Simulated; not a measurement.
System: SnO₂, space group Fm-3m (No. 225).

The given structure:
```yaml
crystal:
  lattice:
    - [0.00000, 2.57165, 2.57165]
    - [2.57165, 0.00000, 2.57165]
    - [2.57165, 2.57165, 0.00000]
  atoms:
    - { symbol: Sn, position: [0.00000, 0.00000, 0.00000] }
    - { symbol: O, position: [0.25000, 0.25000, 0.25000] }
    - { symbol: O, position: [0.75000, 0.75000, 0.75000] }
```

How it was computed, with an electronic-structure code: all atoms of one element of a crystal moved along a line, all else fixed, by plane-wave density functional theory with PAW datasets, free energies less that of the undisturbed cell; scalar-relativistic. Level: PBE, no spin polarisation.

wave cutoff 420 eV; k mesh 16×16×16; occupations Gaussian; smearing width 0.15 eV; k shift (0, 0, 0) (mesh steps); start relaxed; moved element O; direction (−0.5774, −0.5774, −0.5774) (Cartesian unit vector).

The points at displacement −0.15, −0.05, 0.1 and 0.2 follow from computed ones by symmetry.

Predict the energy change and force along the direction (sum over moved atoms) against displacement. The displacement takes the values −0.200, −0.150, −0.100, −0.050, 0.000, 0.025, 0.050, 0.075, 0.100, 0.125, 0.150, 0.175, 0.200 Å.

The energy rises on both sides of the starting structure, which is therefore the lowest of these points. The energy change is 0.1701 eV/cell at displacement −0.200 Å and 0.1701 eV/cell at 0.200 Å; the lowest computed point is at displacement 0.000 Å (0.0000 eV/cell), in a single well. The force along the direction (sum over moved atoms) falls from 1.87 eV/Å at displacement −0.200 Å to −1.87 eV/Å at 0.200 Å, and changes sign near 0.000 Å. The harmonic force constant k (E = k x²/2 near the start) is 7.68 eV/Å².

| displacement (Å) | energy change (eV/cell) | force along the direction (sum over moved atoms) (eV/Å) |
| --- | --- | --- |
| −0.200 | 0.1701 | 1.87 |
| −0.150 | 0.0915 | 1.29 |
| −0.100 | 0.0394 | 0.81 |
| −0.050 | 0.0097 | 0.39 |
| 0.000 | 0.0000 | 0.00 |
| 0.025 | 0.0024 | −0.19 |
| 0.050 | 0.0097 | −0.39 |
| 0.075 | 0.0219 | −0.59 |
| 0.100 | 0.0394 | −0.81 |
| 0.125 | 0.0625 | −1.04 |
| 0.150 | 0.0915 | −1.29 |
| 0.175 | 0.1272 | −1.57 |
| 0.200 | 0.1701 | −1.87 |

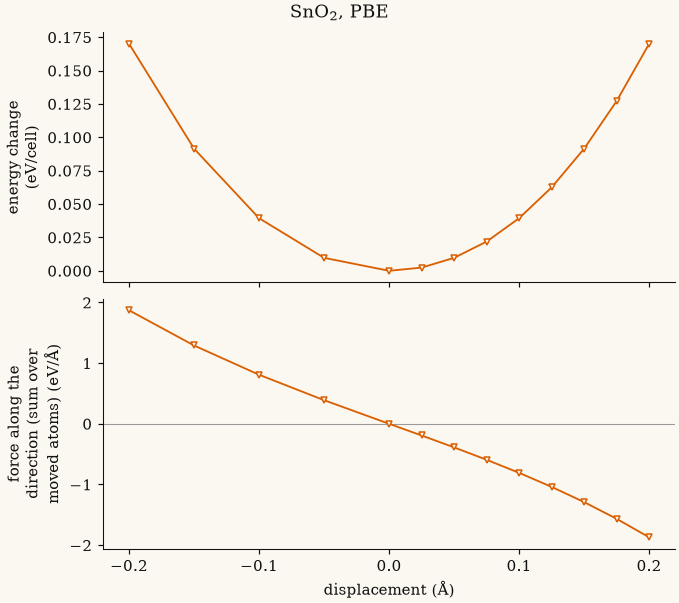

Timing: 9 of the runs behind this (PBE single point; inputs of 3 atoms) took 5.2 to 25 s of wall time each (median 19 s), on one thread of Intel Xeon Platinum 8259CL (Skylake/Cascade Lake). Launch command: `dft run input.yaml --threads 1 --pin off --max-ram 2560MiB --backend cpu --events-out ev --progress --plain --runs-dir out`. The hosts were shared with other jobs. The program was a development build.
